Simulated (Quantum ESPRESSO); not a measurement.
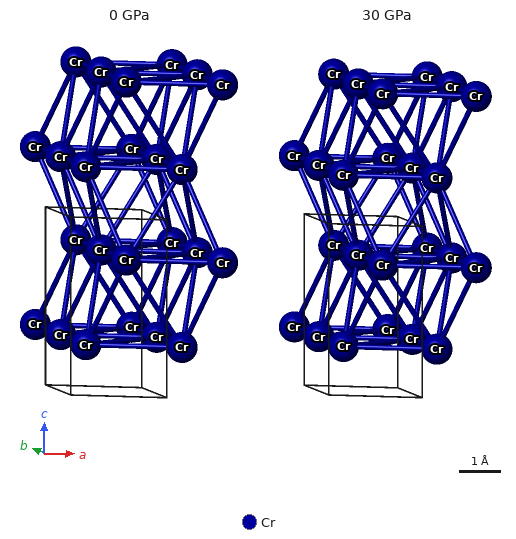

Solid Cr (set up in P6_3/mmc), relaxed (cell and atoms) at several target pressures. The picture shows the first and the last member. The picture is a ball-and-stick view of the cell of the calculation, repeated 2 × 3 × 2 with one cell outlined, seen slightly off an axis.

Computed with Quantum ESPRESSO 7.5: PBEsol, GBRV 1.5 PBEsol. Set-up: plane-wave cutoff 707.5 eV; k-point mesh 11 × 11 × 6; occupations fermi-dirac; smearing width 0.05 eV; collinear spin.

```csv
pressure (GPa),volume (Å³/atom),a (Å),c (Å)
0,11.479,2.454,4.402
2,11.391,2.448,4.388
5,11.265,2.440,4.369
10,?,?,?
20,10.727,2.404,4.285
30,10.428,2.384,4.238
```

> Fill in the missing row.

Murnaghan's form V = V₀(1 + B′P/B₀)^(−1/B′), with V₀ = 11.479 Å³ from the row at zero pressure, fits the other rows with B₀ = 257 GPa and B′ = 3.95 (largest miss 0.001 Å³). At 10 GPa it gives 11.479 × (1 + 3.95 × 10/257)^(−1/3.95) = 11.071 Å³ per atom. The calculation gives 11.071 Å³/atom (a = 2.427 Å, c = 4.339 Å). The estimate is right to the digits shown. From the first member to the last: Cr–Cr 2.618 → 2.527 Å, Cr–Cr 2.454 → 2.384 Å.

The whole series:

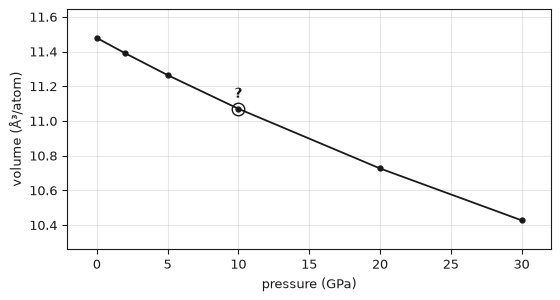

Whether another phase lies lower wasn't checked.

Limits of the set-up: only the magnetic order of this start and cell was tried (total moment 0.0 μB per cell).

Time and hardware: 6 timed runs behind this (PBEsol cell relaxation; inputs of 2 atoms) took 5.2 to 5.6 min of wall time each (median 5.4 min), on 2 MPI ranks of Arm Neoverse V1. Launch command: `OMP_NUM_THREADS=1 mpirun -n 2 pw.x -nk 2 -in pw.in > pw.out`. The hosts were shared with other jobs, which can slow a run.
